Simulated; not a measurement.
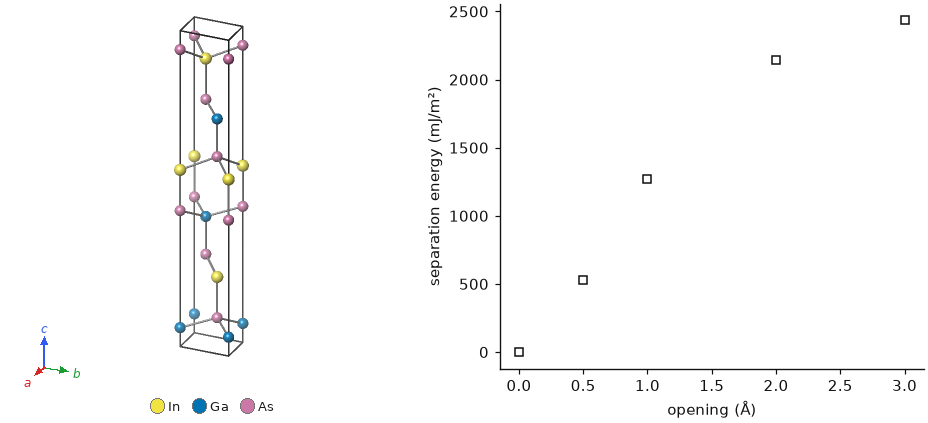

The figure shows the separation energy against opening for InGaAs₂, space group R3m (No. 160). The cell is drawn beside the plot.

Starting cell:
```
CELL_PARAMETERS angstrom
-2.08169 -3.60559 0.00000
2.08169 -3.60559 0.00000
0.00000 0.00000 20.48012
ATOMIC_POSITIONS crystal
In 0.00000 0.00000 0.55940
In 0.33333 0.33333 0.89273
In 0.66667 0.66667 0.22607
Ga 0.00000 0.00000 0.05978
Ga 0.33333 0.33333 0.39311
Ga 0.66667 0.66667 0.72644
As 0.00000 0.00000 0.94028
As 0.33333 0.33333 0.27361
As 0.66667 0.66667 0.60694
As 0.00000 0.00000 0.43035
As 0.33333 0.33333 0.76368
As 0.66667 0.66667 0.09701
```

Computed with an electronic-structure code: rigid opening of a crystal across a plane by lengthening cell vector c along the normal, one cut a cell, unrelaxed, by plane-wave density functional theory with PAW datasets, free energies less that of the undisturbed cell; scalar-relativistic. Level: r2SCAN, no spin polarisation.

wave cutoff 500 eV; k mesh 9×9×2; occupations Gaussian; smearing width 0.03 eV; k shift (0, 0, 0) (mesh steps); start relaxed; height of the cut 0 (fraction of cell vector c).

From this curve and the settings, what does the calculation give for the traction and gap on the k mesh at the same points?

The traction goes from 0.04 GPa at opening 0.0 Å to 1.33 GPa at 3.0 Å, not monotonically, with a high of 15.37 GPa at 0.5 Å. The gap on the k mesh is closed at 4 of the 5 points and is largest, 0.115 eV, at 0.0 Å.

| opening (Å) | traction (GPa) | gap on the k mesh (eV) |
| --- | --- | --- |
| 0.0 | 0.04 | 0.115 |
| 0.5 | 15.37 | 0.000 |
| 1.0 | 13.34 | 0.000 |
| 2.0 | 5.15 | 0.000 |
| 3.0 | 1.33 | 0.000 |

Limits of the calculation: narrow smearing for a metal; odd k mesh can miss points on the zone edge.

Cost: 5 of the runs behind this (r2SCAN single point; inputs of 12 atoms) took 22 to 49 s of wall time each (median 30 s), on 2 threads of AMD EPYC 9R45 (Zen 5). Launch command: `dft run input.yaml --threads 2 --pin off --max-ram 5120MiB --backend cpu --events-out ev --progress --plain --runs-dir out`. The hosts were shared with other jobs. The program was a development build.
